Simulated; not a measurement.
# Nb3B4 (Immm): band structure with r2SCAN

Aim: the band structure of Nb3B4 with r2SCAN.

Everything below comes from runs of the program. Logs are shortened: lines on timing, memory, paths and dates and some standing lists are left out, and cuts for length are marked.

## 1. The crystal as given

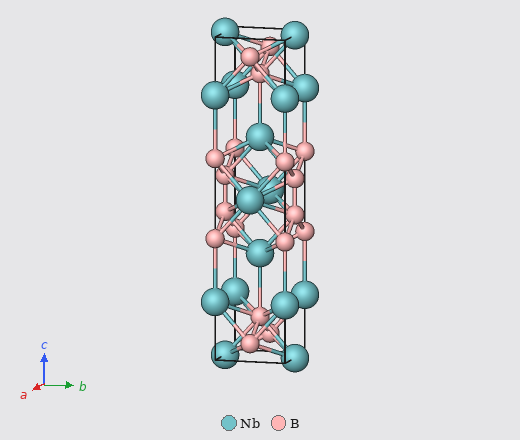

The structure, seen slightly off an axis (niobium teal, boron pink).

## 2. Band structure, r2SCAN

Input file input.yaml:

```yaml
crystal:
  lattice:
    - [-1.5685, 1.6525, 7.41]
    - [1.5685, -1.6525, 7.41]
    - [1.5685, 1.6525, -7.41]
  atoms:
    - { symbol: Nb, position: [0.0, 0.5, 0.5] }
    - { symbol: Nb, position: [0.82, 0.82, 0.0] }
    - { symbol: Nb, position: [0.18, 0.18, 0.0] }
    - { symbol: B, position: [0.624, 0.624, 0.0] }
    - { symbol: B, position: [0.376, 0.376, 0.0] }
    - { symbol: B, position: [0.556, 0.056, 0.5] }
    - { symbol: B, position: [0.444, 0.944, 0.5] }
hamiltonian:
  xc: r2scan
  pseudopotentials: { kind: paw }
kpoints:
  mp_grid: { grid: [12, 12, 12] }
  band_path:
    path:
      - [[0.0, 0.0, 0.0], [-0.2612014086, 0.2612014086, 0.2612014086], [-0.4987681053, 0.4987681053, 0.0236347119], [-0.5, 0.5, 0.0], [-0.75, 0.25, 0.25], [-0.5, 0.0, 0.5], [-0.7387985914, -0.2612014086, 0.7387985914], [-0.5, -0.5, 0.5], [0.0, 0.0, 0.0], [-0.2624333033, 0.2624333033, -0.2624333033], [-0.5, 0.0, 0.0], [-0.75, 0.25, 0.25]]
      - [[-0.5012318947, 0.5012318947, -0.0236347119], [-0.2624333033, 0.2624333033, -0.2624333033]]
      - [[-0.7375666967, -0.2624333033, 0.2624333033], [-0.5, -0.5, 0.5]]
    npoints: 10
scf:
  occupations: { method: fermi_dirac, width: 0.05 }
  n_extra_bands: 17
output:
  forces: true
  stress: true
  eigenvalues: true
  fatbands: true
  write_density: true
  write_potential: true
  elf: true
  volumetric_format: npy
```

Potentials or basis: built-in PAW.

Launch:

```
> dft run input.yaml --threads 4 --pin off --max-ram 11264MiB --backend cpu --events-out ev --progress --plain --runs-dir out
```

Standard output:

```text
Warning: RAYON_NUM_THREADS=4 ignored (pool sized by the plan → 4); use --threads N
basis.fft_grid_basis auto: the FFT boxes are laid along the combinations [[1, -1, 0], [0, 1, 0], [0, 1, 1]] of the cell's own vectors, 4.557, 7.752 and 3.137 Å long. The dense box has 36×60×24 points. Along the cell's own vectors, as sized, it would have 60×60×60, 4.17 times as many. Of the 8 symmetry operations that the crystal satisfies within crystal.symmetry.tolerance (time reversal apart; of a slab, those that keep its plane) the dense box along the cell's own vectors carries 8, and the one as laid loses 6 of those. basis.fft_grid_basis: typed keeps the cell's own vectors: state it where this run's energies or levels are differenced outside the engine with another run's, or held beside a run that keeps those vectors. Those combinations have planes normal to reciprocal vector 3, as the cell's own vectors have. Each planar average written beside output.write_density, output.write_potential has a row for each plane of the box: 24. The volumetric files lie along those combinations, not along the cell's own vectors: a cube or XSF file states them, and fields.json those of NumPy files.
scf.n_extra_bands = 17 over 26 filled bands (N_el = 51.0): the run solves 43 bands
Engine: dft, x86_64-unknown-linux-gnu
Pseudopotentials: kind: paw
Pseudopotential: Nb, paw, valence charge 13, recommended cutoff 500 eV (meta_gga), Nb.paw
Pseudopotential: B, paw, valence charge 3, recommended cutoff 500 eV (meta_gga), B.paw
Functional definition: r2SCAN
  parameter k0 = 0.174
  parameter k1 = 0.065
  parameter a1 = 4.9479
  exchange = r2scan_x(k0 = k0, k1 = k1, a1 = a1)
  correlation = r2scan_c
Crystal: 7 atoms, lattice volume = 76.825 Å³
Basis set: ecut = 500 eV, 1957 PW (Γ), FFT grids on a1−a2, a2, a2+a3, exchange–correlation on 144×240×96 points (64 copies of the dense FFT grid, shifted against one another)
Bands: 43, of which v1, the nominal top of the filled ones, is band 26 counted from 1 (25 counted from 0)
Symmetry: 8 space group operations
Space group: Immm (ITA 71), of the structure as read, at distance tolerance 4.3e-5 Å
k-points: 280 of 1728
Non-local potential: Nb, projectors of the file, l = 0: 3, l = 1: 2, l = 2: 2, l = 3: 1
Non-local potential: B, projectors of the file, l = 0: 2, l = 1: 2, l = 2: 1
PAW form: soft (Blöchl's): semilocal exchange-correlation on the pseudo side does not see the compensation charge
PAW frozen core: Nb, regenerated for the run's functional (the file was generated under x = pbe(κ = 0.804, μ = 0.2195149727645171), c = pbe(β = 0.06672455060314922))
PAW frozen core: B, regenerated for the run's functional (the file was generated under x = pbe(κ = 0.804, μ = 0.2195149727645171), c = pbe(β = 0.06672455060314922))
PAW one-centre angular grid: Nb, 590 points (default); XC on 160 Gauss nodes
PAW one-centre angular grid: B, 302 points (default); XC on 160 Gauss nodes
Initial density: superposition of atomic densities (neutral atoms: chi_scale 0, normalization atom), corrected by the library's trained network
Initial wavefunctions: pseudopotential atomic-orbital guess
Functional: x = r2scan, c = r2scan; τ floored in thin density (d = 2e-4 eV/Å³)
SCF iter   1: F=—  HF=-14322.273637 eV  |F-HF|=—  |Δ(HF+E_count)|=         —  Δρ=8.86e-3  dr2=8.70e-2  dr2_τ=4.91e-1  ethr=1.77e-3  ⟨swp⟩=5.9  Hψ=51737  notcnv=0  defer=368
preconditioner: auto → Kerker (q_TF=auto, 2.548 Å⁻¹)  [metal: Δε(μ)=0.002 eV  Ē_g=10.376 eV  σ=0.050 eV  W_gap=0.01  n_scr=22 (ndim 8)  ℏωp=22.0 eV  f_vac=0.000  D(μ)=2.37/eV (n_scr^D=16)]
SCF iter   2: F=—  HF=-14322.339380 eV  |F-HF|=—  |Δ(HF+E_count)|=   6.57e-2  Δρ=5.38e-3  dr2=2.57e-2  dr2_τ=9.40e-4  ethr=1.71e-4  ⟨swp⟩=2.0  Hψ=20608  notcnv=0  defer=2352
SCF iter   3: F=—  HF=-14322.336900 eV  |F-HF|=—  |Δ(HF+E_count)|=   2.48e-3  Δρ=9.06e-4  dr2=2.73e-3  dr2_τ=3.70e-4  ethr=5.05e-5  ⟨swp⟩=2.9  Hψ=18638  notcnv=0  defer=2352
SCF iter   4: F=—  HF=-14322.336765 eV  |F-HF|=—  |Δ(HF+E_count)|=   1.35e-4  Δρ=3.89e-4  dr2=1.48e-4  dr2_τ=1.35e-5  ethr=5.36e-6  ⟨swp⟩=1.2  Hψ=9760  notcnv=0  defer=2352
SCF iter   5: F=—  HF=-14322.336755 eV  |F-HF|=—  |Δ(HF+E_count)|=   1.02e-5  Δρ=1.19e-4  dr2=6.13e-5  dr2_τ=4.13e-6  ethr=2.90e-7  ⟨swp⟩=2.4  Hψ=14363  notcnv=0  defer=2352
SCF iter   6: F=—  HF=-14322.336752 eV  |F-HF|=—  |Δ(HF+E_count)|=   3.39e-6  Δρ=3.37e-5  dr2=9.43e-7  dr2_τ=1.12e-7  ethr=1.20e-7  ⟨swp⟩=1.4  Hψ=9910  notcnv=0  defer=2352
SCF iter   7: F=-14322.336752 eV  HF=-14322.336752 eV  |F-HF|=1.09e-10  |Δ(HF+E_count)|=   1.02e-7  Δρ=9.58e-6  dr2=5.98e-8  dr2_τ=3.77e-9  ethr=1.96e-10  ⟨swp⟩=14.2  Hψ=81380  notcnv=0
SCF 1 converged in 7 iterations: F = -14322.336752 eV  dr2 = 5.98e-8
NSCF: frozen V_eff on 133 k-points
SCF converged after 7 iterations
Free energy (F): -14322.336752 eV
Harris-Foulkes:  -14322.336752 eV  (|F-HF|=1.09e-10)
Internal energy: -14322.316592 eV  (E = F + TS)
E sigma→0 (E₀):  -14322.326672 eV
Entropy (-TS):   -0.020160 eV (-2.880 meV/atom)
Fermi energy:    17.230755 eV
--- Per-component energies (eV) ---
  E_band       = -191.850790
  E_kinetic    = 1373.936054
  E_local      = -2195.589247  (includes V_loc(G=0)·N_el)
  E_nonlocal   = 396.587135
  E_hartree    = 695.969687
  E_xc         = -636.797781
  E_vxc        = -877.664276  (∫ρ·V_xc dr)
  E_paw        = -9589.020742  (= ΣΔE_a)
  E_vpaw       = -333.016963  (= ΣTr[D̂ρ^β])
  E_aug_tail   = 0.000007  (compensation charges beyond the density's cutoff)
  E_vtau       = 51.960255  (kinetic-family band-sum trace: ∫τ·v_τ [+ j·A + Jᵃ·Aᵃ] dr)
  E_ewald      = -4366.750646
  E_core_change = -0.651060  (= ΣΔE_core)
  E_smearing   = -0.020160  (= −TS)
  E_closure    = 0.000000  (closes the sum)
  Σ components = -14322.336752   (vs F -14322.336752, Δ=0.00e0)
--- Forces (eV/Å), atoms counted from 1 ---
  atom   1  Nb     0.00000000     0.00000000     0.00000000
  atom   2  Nb     0.00000000    -0.00000000    -0.46134843
  atom   3  Nb     0.00000000     0.00000000     0.46134843
  atom   4  B      0.00000000     0.00000000     0.43595588
  atom   5  B      0.00000000    -0.00000000    -0.43595588
  atom   6  B      0.00000000     0.00000000     2.70546038
  atom   7  B      0.00000000    -0.00000000    -2.70546038
  max |Σ_I F_I| component: 4.44e-16 eV/Å
--- Stress (GPa, compression-positive) ---
       -5.069928       0.000000      -0.000000
        0.000000      -6.538136      -0.000000
       -0.000000      -0.000000     -14.498452
  P = ⅓ Tr σ = -8.7022 GPa (-87.022 kbar)
--- Band table (eV; the first three rows and the last of 280) ---
  k-point 0: bands = ["-40.2330", "-39.8115", "-39.7201", "-15.7254", "-15.6509", "-15.4412", "-15.4088", "-15.1162", "-14.9452", "-14.9178", "-14.9089", "-14.7628", "3.1240", "6.0826", "7.8699", "11.8430", "12.7010", "12.9518", "13.5585", "13.6311", "13.8162", "13.8492", "14.0160", "14.9771", "17.8068", "17.9611", "18.4243", "18.5795", "18.8899", "19.6344", "19.7496", "19.9452", "20.1501", "20.3675", "20.5861", "21.7545", "22.6444", "23.1725", "24.0358", "24.0773", "24.8463", "25.2271", "25.3633"]
  k-point 1: bands = ["-40.2283", "-39.8044", "-39.7190", "-15.7192", "-15.6716", "-15.5007", "-15.3695", "-15.1377", "-14.9780", "-14.9294", "-14.9030", "-14.7960", "3.3384", "6.1513", "8.0980", "11.8670", "12.1054", "12.9363", "12.9821", "13.3746", "13.7547", "14.3145", "14.4382", "15.2163", "17.3466", "17.5839", "18.2263", "18.2658", "18.4603", "19.0710", "19.7025", "20.2561", "20.2948", "21.1760", "21.2402", "22.2361", "22.4924", "23.5982", "23.6445", "24.6484", "24.7437", "25.3722", "26.1773"]
  k-point 2: bands = ["-40.2154", "-39.7850", "-39.7161", "-15.7264", "-15.7009", "-15.5994", "-15.3273", "-15.1883", "-15.0380", "-14.9875", "-14.8995", "-14.8782", "3.9182", "6.3483", "8.6414", "11.2086", "11.8242", "12.0186", "12.5996", "13.4133", "13.8139", "14.5212", "14.8033", "15.0163", "16.1753", "17.7925", "18.0126", "18.1777", "18.2789", "18.6633", "19.9932", "20.0743", "20.6791", "22.0688", "22.0871", "22.3604", "22.9035", "23.8821", "24.0550", "24.7302", "25.5619", "26.6255", "26.6273"]
  k-point 279: bands = ["-40.2325", "-39.8145", "-39.7175", "-15.8003", "-15.6520", "-15.4433", "-15.2130", "-15.1115", "-15.0399", "-14.9356", "-14.9124", "-14.7702", "3.2344", "5.6489", "8.3562", "11.7671", "13.0003", "13.1324", "13.2270", "13.5850", "13.6267", "13.7116", "13.7244", "15.5808", "17.6690", "18.0339", "18.1672", "18.4551", "18.7138", "19.6214", "19.6661", "19.8640", "19.9653", "20.3110", "21.3271", "22.5566", "22.6614", "23.2233", "23.3050", "23.6048", "24.1855", "25.7921", "26.6296"]
```

bands.tsv:

```text
# k_distance	band_0	band_1	band_2	band_3	band_4	band_5	band_6	band_7	band_8	band_9	band_10	band_11	band_12	band_13	band_14	band_15	band_16	band_17	band_18	band_19	band_20	band_21	band_22	band_23	band_24	band_25	band_26	band_27	band_28	band_29	band_30	band_31	band_32	band_33	band_34	band_35	band_36	band_37	band_38	band_39	band_40	band_41	band_42
[... 157 lines left out ...]
8.850940	-57.463281	-57.045295	-56.948253	-33.031011	-32.882772	-32.674077	-32.443735	-32.342263	-32.270612	-32.166376	-32.143119	-32.000980	-13.996372	-11.581887	-8.874587	-5.463636	-4.230475	-4.098324	-4.003795	-3.645799	-3.604058	-3.519191	-3.506376	-1.650003	0.438224	0.803181	0.936487	1.224351	1.483039	2.390673	2.435384	2.633202	2.734527	3.080292	4.096320	5.325818	5.430653	5.992541	6.074255	6.374060	6.954719	8.561394	9.398798
```

It took 83 s on 4 threads of Intel Xeon at 2.50GHz (Skylake/Cascade Lake), shared host; peak memory 1.2 GiB.

What came out:

```
Free energy            : -14322.3368 eV
Pressure               : -8.7 GPa
Largest force          : 2.705 eV/Å
Band gap on the k mesh : none (metal or under the smearing width)
```

Forces on the atoms (eV/Å):
```
Nb   0.000  0.000  0.000
Nb   0.000  0.000 -0.461
Nb   0.000  0.000  0.461
B    0.000  0.000  0.436
B    0.000  0.000 -0.436
B    0.000  0.000  2.705
B    0.000  0.000 -2.705
```

Levels at the corners of the path, in eV from the Fermi level:
| point | band 22 | band 23 | band 24 | band 25 | band 26 | band 27 | band 28 | band 29 |
| --- | --- | --- | --- | --- | --- | --- | --- | --- |
| Γ | -3.38 | -3.21 | -2.25 | 0.58 | 0.73 | 1.19 | 1.35 | 1.66 |
| X | -2.68 | -2.61 | -2.53 | -0.88 | -0.42 | -0.15 | 0.80 | 1.17 |
| L | -4.14 | -3.59 | -1.32 | -1.17 | 2.37 | 2.72 | 2.94 | 3.47 |
| T | -4.15 | -3.60 | -1.31 | -1.14 | 2.53 | 2.65 | 2.96 | 3.53 |
| W | -4.11 | -3.59 | -1.34 | -1.11 | 2.53 | 2.73 | 2.88 | 3.51 |
| R | -2.77 | -2.69 | -2.44 | -1.05 | -0.30 | 0.23 | 0.27 | 1.50 |
| X1 | -2.68 | -2.61 | -2.53 | -0.88 | -0.42 | -0.15 | 0.80 | 1.17 |
| Z | -3.52 | -3.51 | -1.65 | 0.44 | 0.80 | 0.94 | 1.22 | 1.48 |
| Γ | -3.38 | -3.21 | -2.25 | 0.58 | 0.73 | 1.19 | 1.35 | 1.66 |
| Y | -2.67 | -2.11 | -1.04 | -1.00 | -0.92 | -0.26 | 1.47 | 1.48 |
| S | -2.46 | -2.13 | -1.42 | -1.13 | -0.45 | -0.13 | 1.09 | 1.57 |
| W | -4.11 | -3.59 | -1.34 | -1.11 | 2.53 | 2.73 | 2.88 | 3.51 |
| L1 | -4.14 | -3.59 | -1.32 | -1.17 | 2.37 | 2.72 | 2.94 | 3.47 |
| Y | -2.67 | -2.11 | -1.04 | -1.00 | -0.92 | -0.26 | 1.47 | 1.48 |
| Y1 | -2.67 | -2.11 | -1.04 | -1.00 | -0.92 | -0.26 | 1.47 | 1.48 |
| Z | -3.52 | -3.51 | -1.65 | 0.44 | 0.80 | 0.94 | 1.22 | 1.48 |

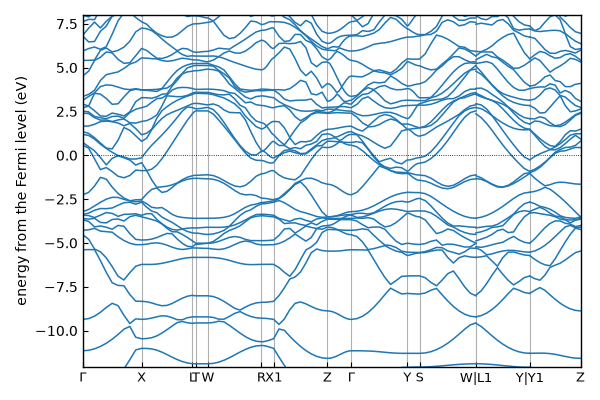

Bands along the path. Deeper bands lie below the picture.

Axes a, b and c in the maps are those of the conventional cell.

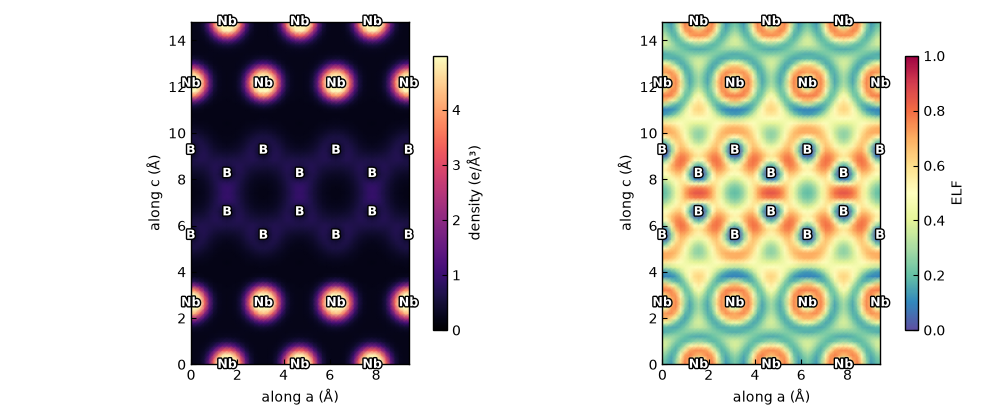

Density (left) and ELF (right) in the ac plane at y = 0.000 (fractional), which holds Nb and B. Only atoms in the plane are labelled. Both are smooth PAW fields of the valence electrons: close to the nuclei they are not physical.

ELF peaks at 0.85 on the B–B line, 0.8 Å from B; 0.73 beside B, off the lines to its neighbours, 0.8 Å from B; 0.62 between the atoms, 1.9 Å from Nb.
